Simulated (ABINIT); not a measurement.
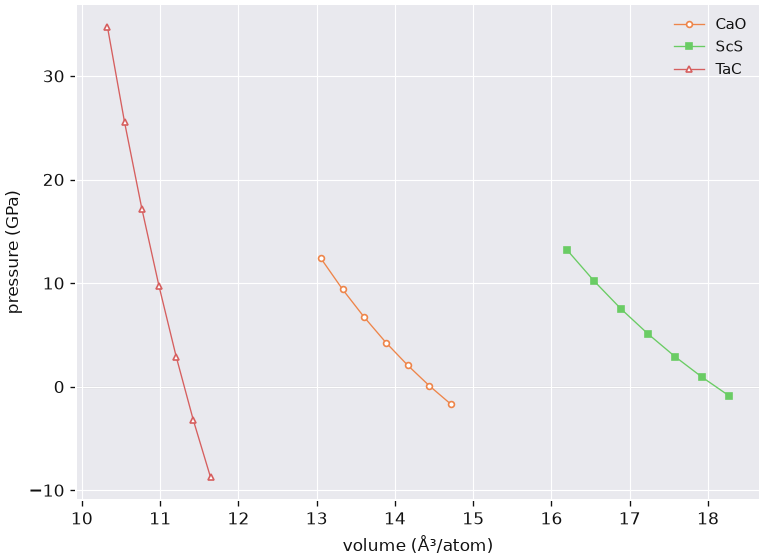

The plot gives the computed pressure against volume, with one curve for each compound, for CaO, ScS and TaC (all in space group Fm-3m (No. 225)).

Computed with ABINIT 10.8.3: plane-wave DFT, no spin polarisation; energies at scaled volumes of the given cell, shape and fractions fixed, counted from the fit's minimum, third-order Birch-Murnaghan fit. Level: revPBE.

```csv
setting,value
occupations,Fermi–Dirac
smearing width,0.05 eV
potentials,JTH PAW PBE v2.0
```

Settings that differ: CaO: wave cutoff 626 eV, k mesh 10×10×10; ScS: wave cutoff 544 eV, k mesh 9×9×9; TaC: wave cutoff 517 eV, k mesh 10×10×10.

Q: Order the curves by fitted equilibrium volume, smallest first.

A: TaC 11.316, CaO 14.470, ScS 18.106 Å³/atom.

Q: For CaO: read off the course of the pressure.

A: It falls from 12.40 GPa at volume 13.05 Å³/atom to −1.72 GPa at 14.72 Å³/atom, and changes sign near 14.45 Å³/atom.

Q: For ScS: how does the pressure vary with volume?

A: It falls from 13.19 GPa at volume 16.20 Å³/atom to −0.88 GPa at 18.27 Å³/atom, and changes sign near 18.10 Å³/atom.

Q: For TaC: read off the course of the pressure.

A: It falls from 34.76 GPa at volume 10.33 Å³/atom to −8.77 GPa at 11.64 Å³/atom, and changes sign near 11.31 Å³/atom.

Note: pressures at fixed basis lie under the slope of the energies.

Timing: 3 timed runs behind this (revPBE equation of state; inputs of 2 atoms) needed 89 s to 2.1 min of wall time each, on one thread of Arm Neoverse V1 or Intel Xeon Platinum 8259CL (Skylake/Cascade Lake). Launch command: `abinit run.abi > log 2>&1`. The hosts were shared, so the times are rough.
